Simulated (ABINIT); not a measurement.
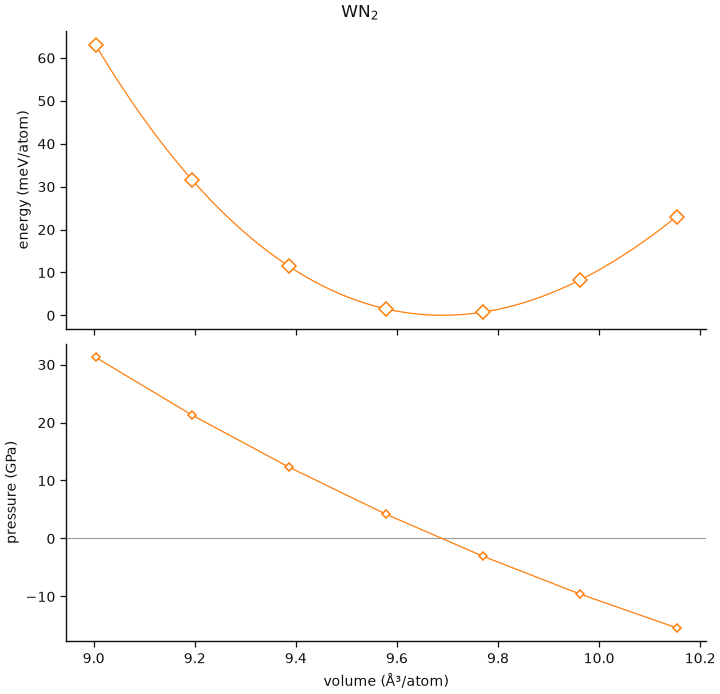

Caption: Energy and pressure against volume for WN₂, space group P-6m2 (No. 187).

A third-order Birch–Murnaghan fit gives V0 = 9.69 Å³/atom, B0 = 363 GPa and B′ = 4.5. The energy is 63.06 meV/atom at volume 9.00 Å³/atom and 22.95 meV/atom at 10.15 Å³/atom; the lowest computed point is at volume 9.77 Å³/atom (0.70 meV/atom), and no other minimum shows. The pressure falls from 31.25 GPa at volume 9.00 Å³/atom to −15.42 GPa at 10.15 Å³/atom, and changes sign near 9.69 Å³/atom.

Method: plane-wave DFT, no spin polarisation; energies at scaled volumes of the given cell, shape and fractions fixed, counted from the fit's minimum, third-order Birch-Murnaghan fit (ABINIT 10.8.3). Level: PBE.

| setting | value |
| --- | --- |
| k mesh | 10×10×7 |
| occupations | Fermi–Dirac |
| smearing width | 0.05 eV |
| potentials | JTH PAW PBE v2.0 |
| wave cutoff | 707.5 eV |
| program settings | ecut fine grid 1306.15 eV |

Cell as given: a = 2.916 Å, b = 2.916 Å, c = 3.901 Å, α = 90.00°, β = 90.00°, γ = 120.00°; 3 atoms.

Caveats: pressures at fixed basis lie under the slope of the energies; the atomic fractions, and in a volume scan the shape, are frozen while scaling, which makes layered, chain and framework solids too stiff.

The PBE equation of state behind this (3 atoms in its input) took 3 min on one thread of Intel Xeon Platinum 8488C (Sapphire Rapids). The command was `abinit run.abi > log 2>&1`. The host was shared with other jobs, which can slow a run.
